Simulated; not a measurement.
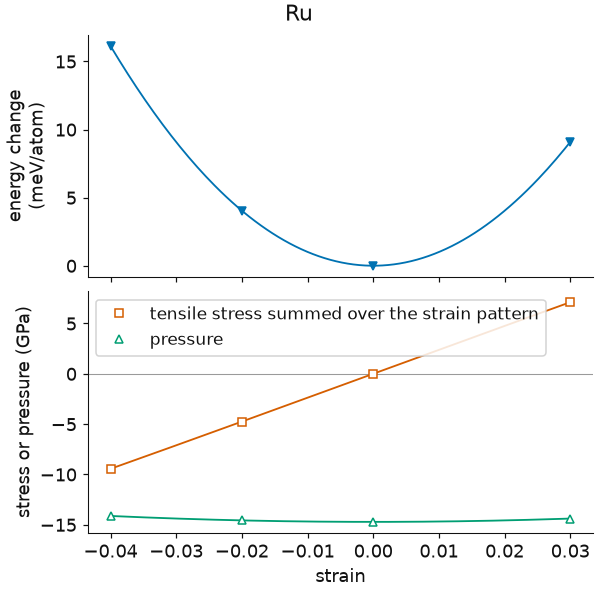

**Figure.** Energy change, tensile stress summed over the strain pattern and pressure against strain for Ru, space group Fm-3m (No. 225).

The energy rises on both sides of the starting structure, which is therefore the lowest of these points. The energy change is 16.13 meV/atom at strain −0.04 and 9.09 meV/atom at 0.03; the lowest computed point is at strain 0.00 (0.00 meV/atom), and no other minimum shows. The tensile stress summed over the strain pattern rises from −9.4 GPa at strain −0.04 to 7.1 GPa at 0.03, and changes sign near 0.00. The pressure goes from −14.130 GPa at strain −0.04 to −14.388 GPa at 0.03, not monotonically, with a low of −14.720 GPa at 0.00.

Method: homogeneous strain of a crystal along one Voigt pattern with engineering shear, fractional coordinates fixed, by plane-wave density functional theory with PAW datasets, free energies less that of the undisturbed cell, pressure positive in compression; scalar-relativistic. Level: PBEsol, no spin polarisation.

wave cutoff 420 eV; k mesh 22×22×22; occupations Gaussian; smearing width 0.15 eV; k shift (0, 0, 0) (mesh steps); start as given; strain pattern (0, 0, 0, 0, 0, 1) (xx yy zz yz xz xy with engineering shear).

Structure:
```yaml
crystal:
  lattice:
    - [0.00000, 1.91500, 1.91500]
    - [1.91500, 0.00000, 1.91500]
    - [1.91500, 1.91500, 0.00000]
  atoms:
    - { symbol: Ru, position: [0.00000, 0.00000, 0.00000] }
```

Caveats: reference crystal is not relaxed.

Cost: 4 of the runs behind this (PBEsol single point) needed 3.2 to 17 s of wall time each, on one thread (processor not recorded). The program was a development build.
